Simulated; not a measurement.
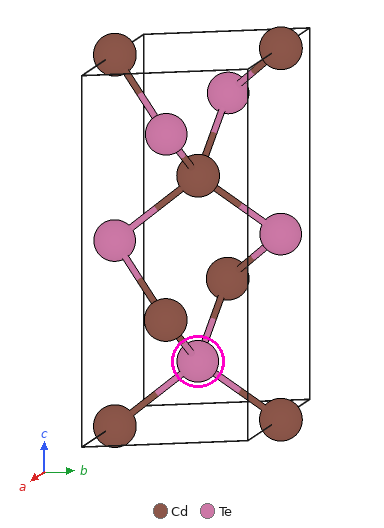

Drawn in the ball-and-stick manner and seen slightly off an axis. The parallelepiped is the unit cell.

Work out the formula from the picture.

Answer. CdTe. The cell holds 3 Cd, 3 Te, counting shared atoms by their share.

Identify the circled atom and its coordination.

Answer. It is a tellurium atom, bonded to four Cd.

What is Cd bonded to?

Answer. Each Cd has four Te.

How do the bonded atoms link up through the crystal?

Answer. The bonds build a three-dimensional framework.

The initial geometry was a structure listed in the Materials Project. The geometry is the end of a relaxation with DFT r2SCAN, scalar-relativistic, plane waves, PAW.

Run time: a run of the r2SCAN cell relaxation behind this (6 atoms in its input) took 18 min of wall time on one thread of Arm Neoverse V2, with a peak memory of 1.2 GiB. The host was shared, so the time is rough. The program was a development build.
